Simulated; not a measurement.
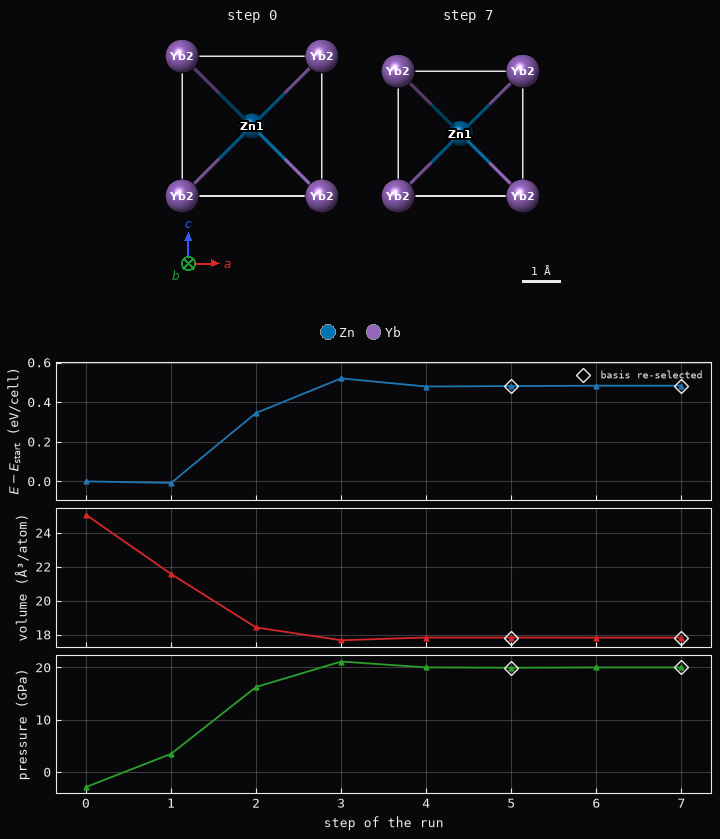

First and last geometry of a relaxation of a crystal of YbZn (set up in Pm-3m), with the history of the run. The picture is a ball-and-stick view of the cell of the calculation, seen along the b axis.

The start goes back to a measured structure.

These are results of an electronic-structure code, DFT, PAW plane waves, PBE, not measurements. Set-up: plane-wave cutoff 420 eV; k-point mesh 6 × 6 × 6; occupations fermi dirac; smearing width 0.1 eV; no spin polarisation; cell and atoms relaxed; force threshold 0.03 eV/Å; at most 60 steps.

Q: Read the history and describe the run.

A: It converged. The atoms keep their places relative to the cell (all moves are under 0.005 Å). Cell: a = b = c 3.687 → 3.291 Å (−10.7 %). Volume −28.9 %. Near-neighbour distances that change, for instance: Yb2–Yb2 3.687 → 3.291 Å, Zn1–Yb2 3.193 → 2.850 Å. The space group stays Pm-3m (No. 221). Over 5 accepted moves (7 points after the start) the energy rises by 0.483 eV per cell of the calculation. With the target pressure of 20 GPa, the enthalpy E + pV changes by −1.325 eV per cell of the calculation. All forces vanish by symmetry, so only the cell relaxes. Pressure: −2.86 GPa at the start and 20.00 GPa at the end. At 2 points the geometry stayed and the basis and grid were re-selected for the new cell (energy shift of 2.4 meV per cell of the calculation at most each time). Cost: 11 s on 2 threads of Intel(R) Xeon(R) Platinum 8375C CPU @ 2.90GHz (Ice Lake) (shared host), peak memory 0.42 GiB.

```tsv
step	E − E(0), meV/atom	pressure, GPa	volume, Å³/atom	note
0	0.00	-2.86	25.065	
1	-4.06	3.48	21.575	
2	172.72	16.26	18.425	
3	259.96	21.13	17.672	
4	239.37	20.01	17.833	
5	240.55	19.95	17.833	same geometry, new basis
6	241.47	20.00	17.825	
7	241.48	20.00	17.825	same geometry, new basis
```

Limits of the set-up: 4f states are treated without a Hubbard U.
